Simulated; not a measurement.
# Run report: FeGe2, band-structure calculation

- system: FeGe2 (I4/mcm, 6 atoms in the cell)
- method: DFT PBEsol, scalar-relativistic, plane waves, PAW, spin-polarised

The structure derives from a Materials Project entry. Figures and captions count atoms from 1; the log counts them from 0 in places.

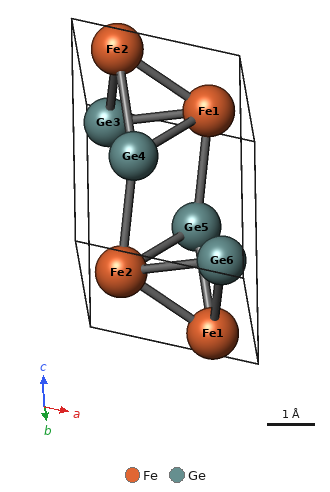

Figure 1. The structure (ball-and-stick view of the cell of the calculation, seen at an oblique angle; atoms are numbered from 1 in the order of the input). An atom can appear more than once, as a periodic image. Near neighbours in the periodic cell (some may lie outside the picture): Fe has 2 Fe at 2.44 Å and 8 Ge at 2.51 Å; Ge has 4 Fe at 2.51 Å and 1 Ge at 2.57 Å.

**Results in brief**

| quantity | value |
| --- | --- |
| outcome | converged |
| space group (tolerance 0.01 Å) | I4/mcm (140) |
| electrons treated | 88 |
| free energy | −25912.6410 eV |
| Fermi energy | 15.796 eV |
| gap on the k-point mesh | none (metallic) |
| net moment of the cell | 2.12 μB |
| integrated absolute moment | 2.63 μB |
| pressure | 0.00 GPa |
| largest force (length of the vector) | under 0.001 eV/Å |
| hardware | 2 threads of Intel Xeon @ 2.50GHz (Skylake/Cascade Lake), 32 GiB of memory available, shared host |
| wall time | 1.8 min (CPU time 3.6 min) |
| peak memory | 1.3 GiB |

Warnings of the run: no lower state was ruled out.

**Input**
```yaml
crystal:
  lattice:
    - [-2.903527307, 2.903527307, 2.4399087832]
    - [2.903527307, -2.903527307, 2.4399087832]
    - [2.903527307, 2.903527307, -2.4399087832]
  atoms:
    - { symbol: Fe, position: [0.75, 0.75, 0.0], spin: 1.28 }
    - { symbol: Fe, position: [0.25, 0.25, 0.0], spin: 1.28 }
    - { symbol: Ge, position: [0.1566972904, 0.6566972904, 0.8133945808] }
    - { symbol: Ge, position: [0.3433027096, 0.1566972904, 0.5] }
    - { symbol: Ge, position: [0.6566972904, 0.8433027096, 0.5] }
    - { symbol: Ge, position: [0.8433027096, 0.3433027096, 0.1866054192] }
basis:
  ecutwfc: 420
kpoints:
  mp_grid: { grid: [10, 10, 10] }
  band_path:
    path:
      - [[0.0, 0.0, 0.0], [0.0, 0.0, 0.5], [-0.5, 0.5, 0.5], [0.0, 0.0, 0.0], [0.42653684, 0.42653684, -0.42653684]]
      - [[-0.42653684, 0.57346316, 0.42653684], [-0.5, 0.5, 0.5]]
      - [[0.0, 0.0, 0.5], [0.25, 0.25, 0.25], [0.0, 0.5, 0.0], [0.0, 0.0, 0.0]]
    npoints: 14
hamiltonian:
  xc: pbesol
scf:
  occupations: { method: gaussian, width: 0.1 }
  n_extra_bands: 15
output:
  forces: true
  stress: true
  eigenvalues: true
  populations: true
  dos: { projected: true, de: 0.02, nscf_kmesh: { grid: [15, 15, 15] } }
  bader: true
  write_density: true
  write_potential: true
  elf: true
  volumetric_format: npy
magnetization:
  spin_polarized: true
checkpoint:
  read: start.run
  write: ck
  compress: false
  write_wavefunctions: false
  write_every: 100000
```

Launched with:
```bash
dft run input.yaml --threads 2 --pin off --max-ram 5120MiB --backend cpu --events-out ev --progress --plain --runs-dir out
```

**Log**
```
Warning: checkpoint.read: spin seed differs: saved 6ef0d7de5001…, current 14a0a77cbd01…; the loaded state replaces the seed-built initial guess (but the starting_ns of a DFT+U solve that opens without the state's occupation matrices), so the run may converge into the producing seed's basin, or, where the symmetry group that follows from this deck's starting moments and starting_ns does not hold the saved magnetisation, lose that magnetisation at its first build. Where atoms have moved since the state was saved, this difference can also decide whether moments are moved with them. A self-consistent run of this deck without the state starts from its starting moments and, under a DFT+U term, its starting_ns
scf.n_extra_bands = 15 over 44 filled bands (N_el = 88.0): the run solves 59 bands
Engine: dft, x86_64-unknown-linux-gnu
Pseudopotentials: kind: paw
Pseudopotential: Fe, paw, valence charge 16, recommended cutoff 420 eV (normal), Fe.paw
Pseudopotential: Ge, paw, valence charge 14, recommended cutoff 420 eV (normal), Ge.paw
Functional definition: PBEsol
  exchange = pbesol_x
  correlation = pbesol_c
Crystal: 6 atoms, lattice volume = 82.278 Å³
Basis set: ecut = 420 eV, 1569 PW (Γ), exchange–correlation on 64×64×64 points (8 copies of the dense FFT grid, shifted against one another)
Bands: 59, of which v1, the nominal top of the filled ones, is band 44 counted from 1 (43 counted from 0)
Symmetry: 16 space group operations
Space group: I4/mcm (ITA 140), of the structure as read, at distance tolerance 4.3e-5 Å
Magnetic group: BNS 140.541 (UNI 1201), of the structure as read, at distance tolerance 4.3e-5 Å
k-points: 102 of 1000
Non-local potential: Fe, projectors of the file, l = 0: 3, l = 1: 2, l = 2: 3, l = 3: 1
Non-local potential: Ge, projectors of the file, l = 0: 2, l = 1: 2, l = 2: 3, l = 3: 1
PAW form: soft (Blöchl's): semilocal exchange-correlation on the pseudo side does not see the compensation charge
PAW frozen core: Fe, regenerated for the run's functional, and the local potential with it (the file was generated under x = pbe(κ = 0.804, μ = 0.2195149727645171), c = pbe(β = 0.06672455060314922))
PAW frozen core: Ge, regenerated for the run's functional, and the local potential with it (the file was generated under x = pbe(κ = 0.804, μ = 0.2195149727645171), c = pbe(β = 0.06672455060314922))
PAW one-centre angular grid: Fe, 590 points (default); XC on 64 Gauss nodes
PAW one-centre angular grid: Ge, 590 points (default); XC on 64 Gauss nodes
Initial density: read from a saved state, or passed on in memory by an earlier SCF of this step, an earlier step, the calling program or the single point that the run made first
Stability of the state it starts from, as read at its close in the collinear treatment: not read negative (Ritz values of 1 − χ₀K, real part plus size of imaginary part, from 0.54 to 0.95, by its mixing steps under the symmetry group of the SCF that read it); its run was given moments
Starting moments: Σ|m| = 2.56 μB on 2 of 6 sites; this step starts from the density that it was given
Initial wavefunctions: pseudopotential atomic-orbital guess
Functional: x = pbesol(κ = 0.804, μ = 0.12345679012345678), c = pbesol(β = 0.046)
iter 1 solved again at ethr=4.48e-8 eV; its pass at ethr=3.10e-3 eV (dr2=3.95e-5 eV) is discarded
SCF iter   1: F=—  HF=-25912.640964 eV  |F-HF|=—  |Δ(HF+E_count)|=         —  Δρ=2.05e-7 (↑1.35e-7 ↓2.05e-7)  dr2=8.64e-11  dr2_m=3.81e-12  M=2.118 μB ∫|m|=2.631 μB  β_m=0.30  ethr=4.48e-8  ⟨swp⟩=3.0  Hψ=69441  notcnv=0
eigensolver tolerance schedule: the retry pair's looser diagonalisation over-reported the residual by 456951.12 of it (diagonalisation noise at an unbounded share of the residual, at the tolerance the schedule requests for it); recorded, not acted on — ethr = c·dr2/N_el stays at c = 1.0e-1
preconditioner: auto → Kerker (q_TF=auto, 2.759 Å⁻¹)  [metal: Δε(μ)=0.012 eV  Ē_g=20.901 eV  σ=0.100 eV  W_gap=0.06  n_scr=34 (ndim 8)  ℏωp=34.7 eV  f_vac=0.000  D(μ)=2.89/eV (n_scr^D=16)]
spin=Collinear: Kerker preconditioning applied to the charge; magnetization (m = ρ↑ − ρ↓) channel mixes plain (no charge-response kernel on spin).
SCF iter   2: F=-25912.640964 eV  HF=-25912.640964 eV  |F-HF|=0.00e0  |Δ(HF+E_count)|=   2.80e-8  Δρ=3.87e-8 (↑3.87e-8 ↓3.43e-8)  dr2=1.39e-12  dr2_m=1.41e-13  M=2.118 μB ∫|m|=2.631 μB  ethr=1.00e-12  ⟨swp⟩=9.4  Hψ=67426  notcnv=0
SCF 1 converged in 2 iterations: F = -25912.640964 eV  dr2 = 1.39e-12
  greatest PAW one-centre occupation: 1.001 electrons in one spin orbital (limit 2), on the Fe atom at site 1 (counted from 0), in its partial waves of l = 1
NSCF: frozen V_eff on 115 k-points
NSCF: frozen V_eff on 288 k-points
SCF converged after 2 iterations
Magnetization: 2.1184 μB (45.0592 up, 42.9408 down)
Absolute magnetization: 2.6330 μB (∫|ρ↑−ρ↓|, with the PAW one-centre terms)
Spin contamination: 0.0827 ħ² per cell (⟨S²⟩ above its minimum at these occupations)
Per-site moments (μB) at R_I (Å): [(1.1625098120089887, 1.00646237307), (1.1625098120089887, 1.00646237307), (-0.034154057966441706, 1.0345980908991408), (-0.03415405796644173, 1.0345980908991408), (-0.034154057966441526, 1.0345980908991406), (-0.03415405796644168, 1.0345980908991406)]
Free energy (F): -25912.640964 eV
Harris-Foulkes:  -25912.640964 eV  (|F-HF|=0.00e0)
Internal energy: -25912.626515 eV  (E = F + TS)
E sigma→0 (E₀):  -25912.633740 eV
Entropy (-TS):   -0.014449 eV (-2.408 meV/atom)
Fermi energy:    15.795773 eV
--- Per-component energies (eV) ---
  E_band       = -714.365724
  E_kinetic    = 1164.087558
  E_local      = -12478.721995  (includes V_loc(G=0)·N_el)
  E_nonlocal   = 2115.247621
  E_hartree    = 5450.052799
  E_xc         = -541.293196
  E_vxc        = -571.312769  (∫ρ·V_xc dr)
  E_paw        = -10584.012921  (= ΣΔE_a)
  E_vpaw       = -1843.774647  (= ΣTr[D̂ρ^β])
  E_aug_tail   = 0.003023  (compensation charges beyond the density's cutoff)
  E_ewald      = -11042.019551
  E_core_change = 4.030148  (= ΣΔE_core)
  E_smearing   = -0.014449  (= −TS)
  E_closure    = 0.000000  (closes the sum)
  Σ components = -25912.640964   (vs F -25912.640964, Δ=0.00e0)
--- Forces (eV/Å), atoms counted from 1 ---
  atom   1  Fe    -0.00000000     0.00000000     0.00000000
  atom   2  Fe     0.00000000     0.00000000    -0.00000000
  atom   3  Ge     0.00006866     0.00006866     0.00000000
  atom   4  Ge     0.00006866    -0.00006866     0.00000000
  atom   5  Ge    -0.00006866     0.00006866     0.00000000
  atom   6  Ge    -0.00006866    -0.00006866    -0.00000000
  max |Σ_I F_I| component: 3.12e-17 eV/Å
--- Stress (GPa, compression-positive) ---
       -0.004778       0.000000       0.000000
        0.000000      -0.004778      -0.000000
        0.000000      -0.000000      -0.002051
  P = ⅓ Tr σ = -0.0039 GPa (-0.039 kbar)
--- Band table (eV; the first three rows and the last of 204) ---
  k-point 0 ↑: bands = ["-71.5046", "-71.4650", "-38.1101", "-37.7929", "-37.6033", "-37.6033", "-37.5682", "-37.5682", "-8.9379", "-8.9198", "-8.9143", "-8.9046", "-8.8887", "-8.8887", "-8.8771", "-8.8771", "-8.8582", "-8.8384", "-8.8258", "-8.8258", "-8.8191", "-8.8071", "-8.8026", "-8.7961", "-8.7961", "-8.7609", "-8.7609", "-8.7562", "1.9026", "8.2627", "9.2123", "9.2123", "11.4279", "11.4279", "11.6839", "11.7194", "12.3132", "13.0588", "13.1824", "13.1824", "13.6434", "13.6631", "14.3378", "14.5545", "14.7890", "14.7890", "16.1328", "16.1328", "16.3583", "16.4856", "20.2674", "21.3048", "21.3048", "21.5398", "23.1929", "24.3258", "27.5286", "27.5286", "29.8141"]
  k-point 1 ↑: bands = ["-71.5046", "-71.4650", "-38.1101", "-37.7930", "-37.6034", "-37.6033", "-37.5682", "-37.5681", "-8.9400", "-8.9237", "-8.9201", "-8.9028", "-8.8879", "-8.8869", "-8.8773", "-8.8729", "-8.8530", "-8.8378", "-8.8292", "-8.8289", "-8.8138", "-8.8052", "-8.8048", "-8.7976", "-8.7956", "-8.7670", "-8.7600", "-8.7504", "1.9912", "8.0172", "8.9694", "9.2468", "10.9559", "11.4474", "11.9399", "12.1074", "12.2628", "12.8073", "13.0950", "13.3447", "13.4139", "13.9146", "14.3761", "14.7745", "14.7783", "14.9937", "16.1022", "16.4647", "16.5655", "16.6466", "20.1836", "20.3489", "20.6820", "22.6662", "23.9796", "24.2509", "26.6248", "27.3710", "29.5072"]
  k-point 2 ↑: bands = ["-71.5046", "-71.4650", "-38.1102", "-37.7930", "-37.6036", "-37.6032", "-37.5682", "-37.5680", "-8.9471", "-8.9313", "-8.9278", "-8.8976", "-8.8864", "-8.8824", "-8.8780", "-8.8656", "-8.8497", "-8.8360", "-8.8337", "-8.8298", "-8.8096", "-8.8045", "-8.8017", "-8.8015", "-8.7945", "-8.7734", "-8.7575", "-8.7455", "2.2554", "7.2488", "8.5740", "9.3439", "10.8467", "11.4986", "11.7497", "12.2372", "12.4810", "12.6026", "12.9079", "13.2052", "13.5882", "14.2744", "14.3799", "14.7513", "14.7825", "15.7780", "16.1876", "17.1430", "17.1632", "17.2513", "19.1965", "19.9597", "20.6229", "23.4987", "23.9252", "24.0243", "26.4053", "27.4272", "28.1747"]
  k-point 101 ↓: bands = ["-70.1774", "-70.1365", "-36.6108", "-36.4172", "-36.4172", "-36.3791", "-36.3791", "-36.2729", "-8.9694", "-8.9686", "-8.9640", "-8.9206", "-8.8775", "-8.8775", "-8.8611", "-8.8611", "-8.8553", "-8.8553", "-8.8542", "-8.8196", "-8.8164", "-8.8073", "-8.7965", "-8.7955", "-8.7955", "-8.7867", "-8.7649", "-8.7649", "5.5267", "5.9198", "5.9198", "7.3607", "8.8255", "9.1077", "12.3507", "12.3507", "13.5089", "13.6580", "14.3672", "15.1413", "15.1509", "15.9127", "16.1765", "16.1765", "17.1380", "17.1831", "18.6011", "18.6011", "19.5655", "19.5655", "19.6856", "21.9772", "21.9772", "22.7397", "23.0526", "25.8298", "26.7506", "27.0110", "27.0110"]
--- Löwdin populations: 6 sites ---
  site symbol       q [e]    m [muB]
     0     Fe     15.6587     1.1866
     1     Fe     15.6587     1.1866
     2     Ge     14.0841    -0.0617
     3     Ge     14.0841    -0.0617
     4     Ge     14.0841    -0.0617
     5     Ge     14.0841    -0.0617
  spilling = 0.003935 (of n_electrons = 88.000000)
--- Bader charges: 6 sites ---
  site symbol  charge [e]  shift [e]    m [muB]
     0     Fe     -0.1084     0.0010     1.1823
     1     Fe     -0.1084     0.0010     1.1823
     2     Ge      0.0542     0.0005    -0.0615
     3     Ge      0.0542     0.0005    -0.0615
     4     Ge      0.0542     0.0005    -0.0615
     5     Ge      0.0542     0.0005    -0.0615
  estimated error of the sums over rays = 3.7e-4 e
```

**File bader_charges.tsv**
```
# site	symbol	x_ang	y_ang	z_ang	partial_charge_e	electrons	volume_ang3	relative_density_drop	shared_charge_e	partial_wave_shift_e	spin_moment_mub
# quadrature_error_electrons = 3.7e-4
0	Fe	0.0000	0.0000	3.6599	-0.10841	26.10841	11.36	-	-0.10841	0.00099	1.18230
1	Fe	0.0000	0.0000	1.2200	-0.10845	26.10845	11.36	-	-0.10845	0.00099	1.18229
2	Ge	3.8135	0.9099	0.0000	0.05422	31.94578	14.89	-	0.05422	0.00049	-0.06154
3	Ge	0.9099	1.9936	0.0000	0.05422	31.94578	14.89	-	0.05422	0.00049	-0.06154
4	Ge	1.9936	0.9099	2.4399	0.05422	31.94578	14.89	-	0.05422	0.00049	-0.06154
5	Ge	-0.9099	1.9936	2.4399	0.05420	31.94580	14.89	-	0.05420	0.00049	-0.06154
```

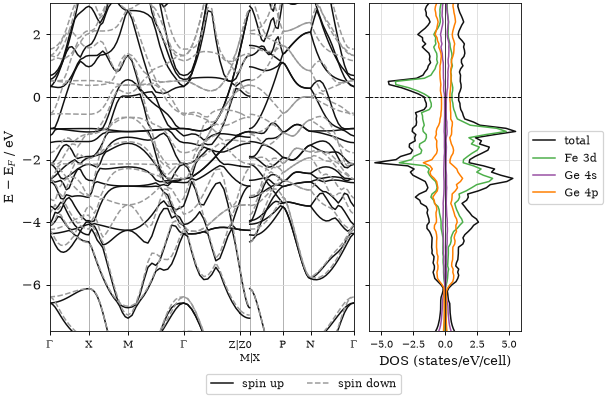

Figure 2. Band structure along Γ–X–M–Γ–Z|Z0–M|X–P–N–Γ and density of states (projected on Löwdin-orthogonalised atomic shells), with energies from the Fermi level. Bands cross the Fermi level: a metal at this level of theory.

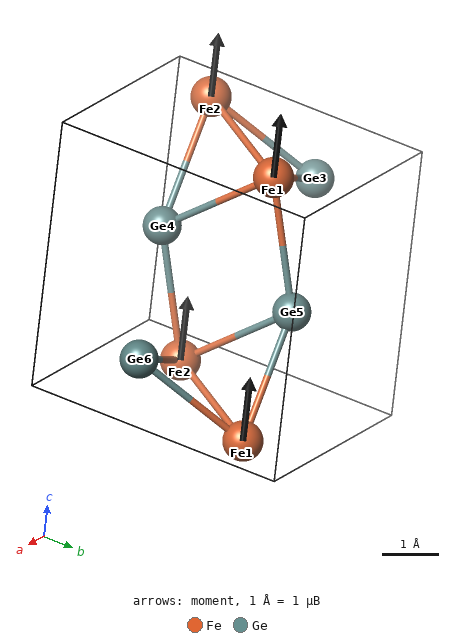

Figure 3. Magnetic moments of the sites as black arrows (ball-and-stick view of the cell of the calculation, seen slightly off an axis; atoms are numbered from 1 in the order of the input); small moments hardly show. The run is collinear, so the axis drawn is arbitrary. Site moments: Fe1, Fe2 (1.16 μB). They are counted near the atoms and needn't add up to the moment of the cell.

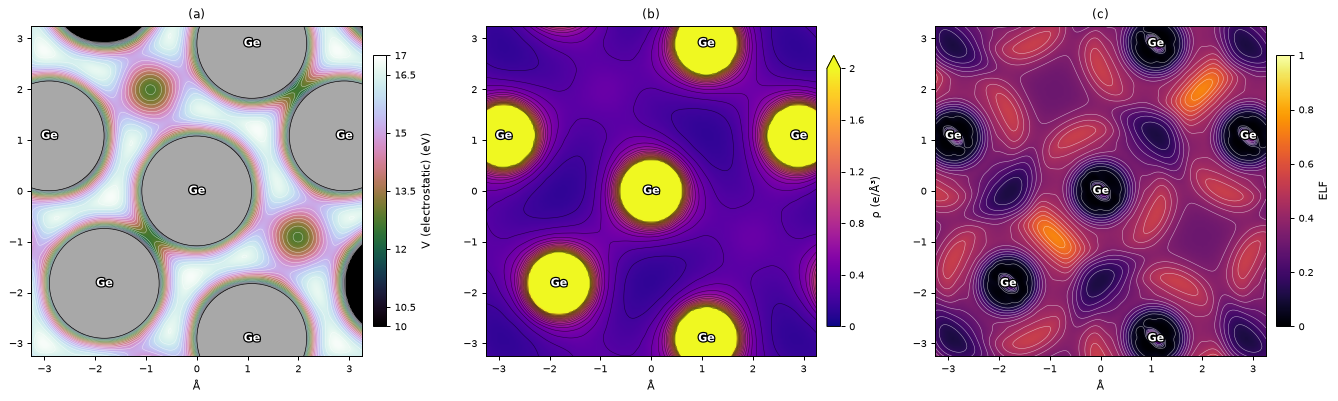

Figure 4. (a) electrostatic potential (local pseudopotential plus Hartree) felt by an electron; (b) valence electron density; (c) electron localisation function on the (001) plane of the conventional cell. Grey discs, where drawn, cover atomic cores. The section cuts through Ge sites. Away from the nuclei the density in this plane falls to 0.13 e/Å³ at its lowest. Outside the cores the potential energy rises away from the atoms and is highest about 1.7 Å from the nearest atoms; outside the discs it spans about 7 eV, and its zero is arbitrary. The plotted fields are those of the smooth pseudo-waves, so they aren't physical inside the PAW spheres.

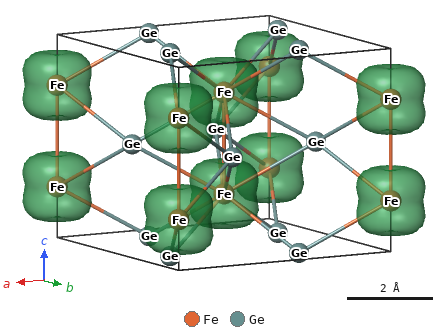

Figure 5. Isosurface of the spin density at +0.06 e/Å³ (green), seen at an oblique angle. Sticks mark near contacts. The outline is the cell set on symmetry axes. The cell of the calculation (6 atoms) carries 2.1 μB net.

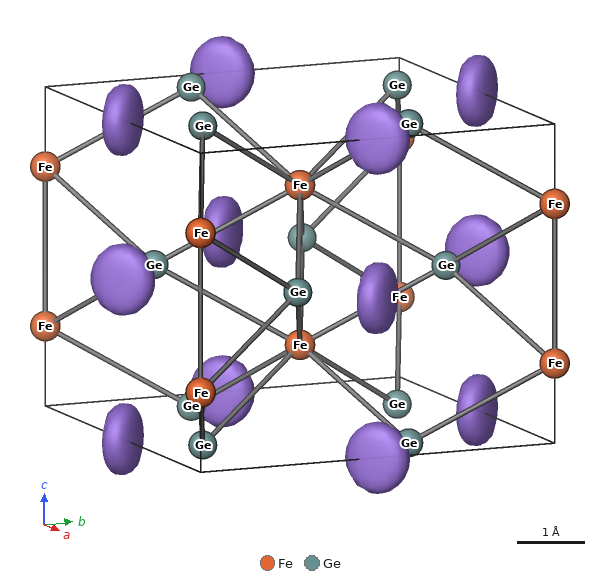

Figure 6. Isosurface of the ELF at 0.6 (purple), seen slightly off an axis. Only the valence region is drawn (cores and ρ < 0.01 e/Å³ removed). Sticks mark near contacts. The outline is the cell set on symmetry axes. Along the contacts the grid gives the following. Fe–Fe (2.44 Å): the ELF is about 0.30 at the midpoint; no localised pair between them.
